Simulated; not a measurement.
Run report: ZnAu, band-structure calculation

- system: ZnAu (Pm-3m, 2 atoms in the cell)
- method: DFT, PBEsol, all-electron LAPW, scalar-relativistic, no spin polarisation

The structure derives from an entry of the Crystallography Open Database. It belongs to a series of runs on one base structure; here: volume scaled by 1.01. Figures and captions count atoms from 1; the log counts them from 0 in places.

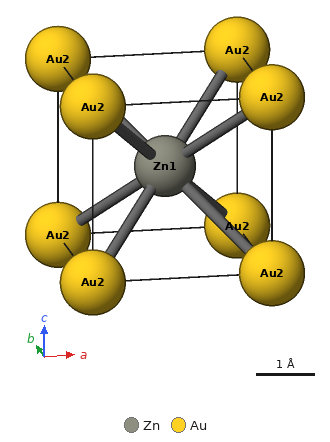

*The structure (ball-and-stick view of the cell of the calculation, seen slightly off an axis; atoms are numbered from 1 in the order of the input).*

Near neighbours in the crystal (not all of them lie inside the picture): Zn has 8 Au at 2.73 Å; Au has 8 Zn at 2.73 Å.

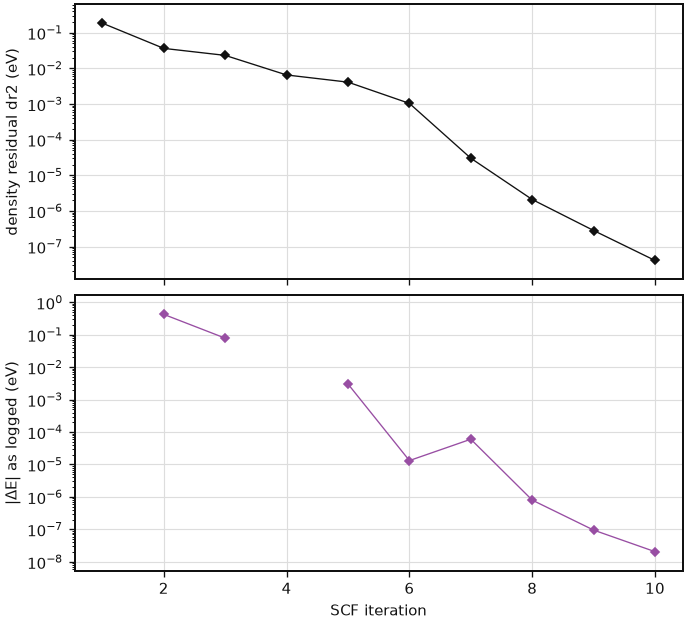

*Convergence of the self-consistent field: density residual dr2 and size of the energy change against the SCF iteration.*

The residual falls at every step.

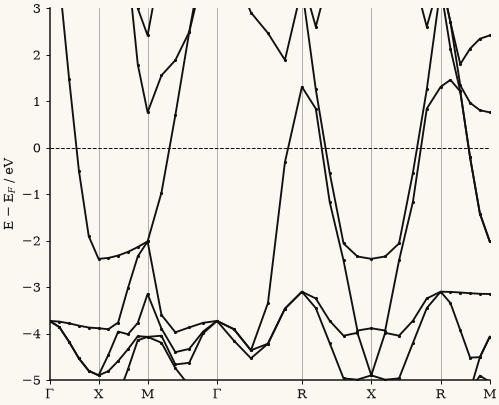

*Band structure along Γ–X–M–Γ–R–X–R–M, with energies from the Fermi level.*

Bands cross the Fermi level: a metal at this level of theory.

The input and output of the run follow.

## Input file
```yaml
crystal:
  lattice:
    - [3.1574552263, 0.0, 0.0]
    - [0.0, 3.1574552263, 0.0]
    - [0.0, 0.0, 3.1574552263]
  atoms:
    - { symbol: Zn, position: [0.5, 0.5, 0.5] }
    - { symbol: Au, position: [0.0, 0.0, 0.0] }
kpoints:
  mp_grid: { grid: [13, 13, 13] }
  band_path:
    path:
      - [0.0, 0.0, 0.0]
      - [0.0, 0.5, 0.0]
      - [0.5, 0.5, 0.0]
      - [0.0, 0.0, 0.0]
      - [0.5, 0.5, 0.5]
      - [0.0, 0.5, 0.0]
      - [0.5, 0.5, 0.5]
      - [0.5, 0.5, 0.0]
    npoints: 5
scf:
  occupations: { method: fermi_dirac, width: 0.05 }
hamiltonian:
  xc: pbesol
  pseudopotentials: { kind: all_electron, lapw: { basis_error: 0.0005 } }
output:
  forces: true
  stress: true
  eigenvalues: true
```

Launched with:
```bash
dft run input.yaml --threads 1 --pin off --max-ram 3072MiB --backend cpu --events-out ev --progress --plain --runs-dir out
```

## Log
```
LAPW: plane waves up to 8.651 Å⁻¹, error target 5.0e-4 eV per atom; small_component_spin mean_spin; Zn in spheres of 1.334 Å, 20 of its electrons in bands, Dirac shells []; Au in spheres of 1.400 Å, 43 of its electrons in bands, Dirac shells [] (how accurate: hamiltonian.pseudopotentials.lapw.basis_error, Limitations)
Engine: dft, aarch64-unknown-linux-gnu
Pseudopotentials: kind: all_electron
Pseudopotential: Zn, LAPW, valence charge 20, lapw/all_electron/scalar/gaussian/Zn, Koelling and Harmon's equation, gaussian nucleus
Pseudopotential: Au, LAPW, valence charge 43, lapw/all_electron/scalar/gaussian/Au, Koelling and Harmon's equation, gaussian nucleus
Functional definition: PBEsol
  exchange = pbesol_x
  correlation = pbesol_c
Crystal: 2 atoms, lattice volume = 31.478 Å³
Basis set: ecut = 285.1557880343428 eV, 341 PW (Γ), exchange–correlation at level 2
Bands: 38, of which v1, the nominal top of the filled ones, is band 32 counted from 1 (31 counted from 0)
Symmetry: 48 space group operations
Space group: Pm-3m (ITA 221), of the structure as read, at distance tolerance 3.2e-5 Å
k-points: 84 of 2197
Non-local potential: Zn, projectors of the file, none
Non-local potential: Au, projectors of the file, none
Initial density: superposition of atomic densities (chi_scale 0.1, normalization cell, long waves kept (reshape's long-wave potential 0.00 eV rms))
Initial wavefunctions: plane waves of lowest kinetic energy (no species holds an atomic orbital)
Functional: x = pbesol(κ = 0.804, μ = 0.12345679012345678), c = pbesol(β = 0.046)
iter 1 solved again at ethr=2.93e-4 eV; its pass at ethr=1.00e-1 eV (dr2=1.85e-1 eV) is discarded
SCF iter   1: F=—  HF=-565918.543299 eV  |F-HF|=—  |Δ(HF+E_count)|=         —  Δρ=2.85e-2  dr2=1.85e-1  ethr=2.93e-4  ⟨swp⟩=2.9  Hψ=20015  notcnv=0
preconditioner: auto → Kerker (q_TF=auto, 3.063 Å⁻¹)  [metal: Δε(μ)=0.076 eV  Ē_g=14.123 eV  σ=0.050 eV  W_gap=0.35  n_scr=18 (ndim 8)  ℏωp=31.7 eV  f_vac=0.000  D(μ)=0.80/eV (n_scr^D=6)]
SCF iter   2: F=—  HF=-565918.118670 eV  |F-HF|=—  |Δ(HF+E_count)|=   4.25e-1  Δρ=9.67e-3  dr2=3.63e-2  ethr=2.93e-4  ⟨swp⟩=2.0  Hψ=9748  notcnv=0
SCF iter   3: F=—  HF=-565918.040150 eV  |F-HF|=—  |Δ(HF+E_count)|=   7.85e-2  Δρ=9.13e-3  dr2=2.31e-2  ethr=5.76e-5  ⟨swp⟩=2.0  Hψ=9383  notcnv=0
SCF iter   4: F=—  HF=-565918.034318 eV  |F-HF|=—  |Δ(HF+E_count)|=         —  Δρ=4.59e-3  dr2=6.52e-3  ethr=3.66e-5  ⟨swp⟩=2.0  Hψ=9211  notcnv=0
the basis was enlarged: its passes take 103.3 KiB over the memory plan, 1 of 1 planned eigensolver slots
SCF iter   5: F=—  HF=-565918.031284 eV  |F-HF|=—  |Δ(HF+E_count)|=   3.03e-3  Δρ=3.32e-3  dr2=4.10e-3  ethr=1.03e-5  ⟨swp⟩=2.0  Hψ=9194  notcnv=0
SCF iter   6: F=—  HF=-565918.031297 eV  |F-HF|=—  |Δ(HF+E_count)|=   1.32e-5  Δρ=1.67e-3  dr2=1.04e-3  ethr=6.50e-6  ⟨swp⟩=2.0  Hψ=8858  notcnv=0
iter 7 solved again at ethr=4.78e-8 eV; its pass at ethr=1.65e-6 eV (dr2=3.01e-5 eV) is discarded
SCF iter   7: F=—  HF=-565918.031357 eV  |F-HF|=—  |Δ(HF+E_count)|=   6.01e-5  Δρ=3.43e-4  dr2=3.01e-5  ethr=4.78e-8  ⟨swp⟩=2.0  Hψ=15710  notcnv=0
SCF iter   8: F=—  HF=-565918.031358 eV  |F-HF|=—  |Δ(HF+E_count)|=   7.98e-7  Δρ=8.48e-5  dr2=2.09e-6  ethr=4.78e-8  ⟨swp⟩=2.0  Hψ=9198  notcnv=0
SCF iter   9: F=—  HF=-565918.031358 eV  |F-HF|=—  |Δ(HF+E_count)|=   9.49e-8  Δρ=2.18e-5  dr2=2.82e-7  ethr=3.32e-9  ⟨swp⟩=2.0  Hψ=9198  notcnv=0
SCF iter  10: F=-565918.031358 eV  HF=-565918.031358 eV  |F-HF|=2.61e-8  |Δ(HF+E_count)|=   2.05e-8  Δρ=8.88e-6  dr2=4.07e-8  ethr=4.48e-10  ⟨swp⟩=2.0  Hψ=9198  notcnv=0
SCF 1 converged in 10 iterations: F = -565918.031358 eV  dr2 = 4.07e-8
NSCF: frozen V_eff on 36 k-points
SCF converged after 10 iterations
Free energy (F): -565918.031358 eV
Harris-Foulkes:  -565918.031358 eV  (|F-HF|=2.61e-8)
Internal energy: -565918.025034 eV  (E = F + TS)
E sigma→0 (E₀):  -565918.028196 eV
Entropy (-TS):   -0.006324 eV (-3.162 meV/atom)
Fermi energy:    20.527561 eV
--- Per-component energies (eV) ---
  E_band       = -4479.010317
  E_kinetic    = 639029.644448
  E_xc         = -11682.931350
  E_electrostatic = -1193264.738132  (all electrons and nuclei)
  E_smearing   = -0.006324  (= −TS)
  E_closure    = 0.000000  (closes the sum)
  E_atoms      = -565912.087301  (free atoms, spherical and without spin; not in F)
  Σ components = -565918.031358   (vs F -565918.031358, Δ=0.00e0)
  Basis errors (estimates in eV, not in F): energy 1.4e-4 per atom: plane waves 1.2e-4 (6.0e-5 summed), levels above the bands 1.4e-109, relativity 4.0e-9, radial functions 1.9e-5, core shells 3.6e-8; eigenvalues (radial functions only) 2.4e-6; not estimated: angular momenta, meshes, grids; target (lapw.basis_error) 5.0e-4; muffin-tin radii Zn 1.334 Å, Au 1.400 Å
--- Forces (eV/Å), atoms counted from 1 ---
  atom   1  Zn     0.00000000     0.00000000     0.00000000
  atom   2  Au    -0.00000000     0.00000000    -0.00000000
  max |Σ_I F_I| component: 5.13e-30 eV/Å
--- Stress (GPa, compression-positive) ---
       -3.646407      -0.000000       0.000000
       -0.000000      -3.646407      -0.000000
        0.000000      -0.000000      -3.646407
  P = ⅓ Tr σ = -3.6464 GPa (-36.464 kbar)
--- Band table (eV; the first three rows and the last of 84) ---
  k-point 0: bands = ["-302.7893", "-302.7893", "-302.7893", "-302.7723", "-302.7723", "-105.5302", "-85.6855", "-59.8539", "-59.8539", "-59.8539", "-58.7592", "-58.7470", "-58.7470", "-58.7470", "-58.7373", "-58.7373", "-58.7373", "-37.0500", "-37.0500", "-37.0500", "9.9241", "12.4492", "12.4492", "13.1294", "13.1294", "13.1294", "15.1249", "15.1249", "16.7990", "16.7990", "16.7990", "25.4211", "25.4211", "25.4211", "29.2035", "32.4952", "32.4952", "38.5567"]
  k-point 1: bands = ["-302.7893", "-302.7893", "-302.7893", "-302.7723", "-302.7723", "-105.5302", "-85.6854", "-59.8540", "-59.8539", "-59.8539", "-58.7592", "-58.7470", "-58.7470", "-58.7470", "-58.7373", "-58.7373", "-58.7373", "-37.0523", "-37.0499", "-37.0499", "10.0287", "12.4720", "12.4801", "13.1281", "13.1281", "13.1381", "15.1081", "15.1534", "16.7195", "16.7195", "16.7904", "24.5897", "25.6181", "25.6181", "29.7252", "32.3881", "32.9717", "38.4484"]
  k-point 2: bands = ["-302.7893", "-302.7893", "-302.7893", "-302.7723", "-302.7723", "-105.5302", "-85.6853", "-59.8543", "-59.8538", "-59.8538", "-58.7592", "-58.7470", "-58.7470", "-58.7470", "-58.7373", "-58.7373", "-58.7373", "-37.0585", "-37.0494", "-37.0494", "10.3371", "12.5371", "12.5650", "13.1251", "13.1251", "13.1623", "15.0597", "15.2320", "16.5098", "16.5098", "16.7662", "23.0025", "26.1802", "26.1802", "30.3256", "32.0995", "34.4584", "38.2121"]
  k-point 83: bands = ["-302.7893", "-302.7893", "-302.7893", "-302.7723", "-302.7723", "-105.5300", "-85.6828", "-59.8554", "-59.8554", "-59.8554", "-58.7592", "-58.7470", "-58.7470", "-58.7470", "-58.7374", "-58.7374", "-58.7374", "-37.0819", "-37.0819", "-37.0819", "12.8300", "12.8578", "12.8578", "13.4340", "13.4340", "14.1261", "14.1960", "14.1960", "17.3696", "17.3696", "21.8855", "22.7316", "24.1018", "24.1018", "24.8135", "26.5669", "26.5669", "27.1845"]
```

## Summary

```tsv
quantity	value
outcome	converged
space group (tolerance 0.01 Å)	Pm-3m (221)
electrons in bands	63
free energy	−565918.0314 eV
Fermi energy	20.528 eV
pressure	−3.65 GPa
electronic character	metal
largest force (length of the vector)	under 0.001 eV/Å
hardware	1 thread of Arm Neoverse V2, 24 GiB of memory available, shared host
wall time	35 s
peak memory	0.5 GiB
```

## Notes

Spin–orbit coupling is left out, which matters for Au.
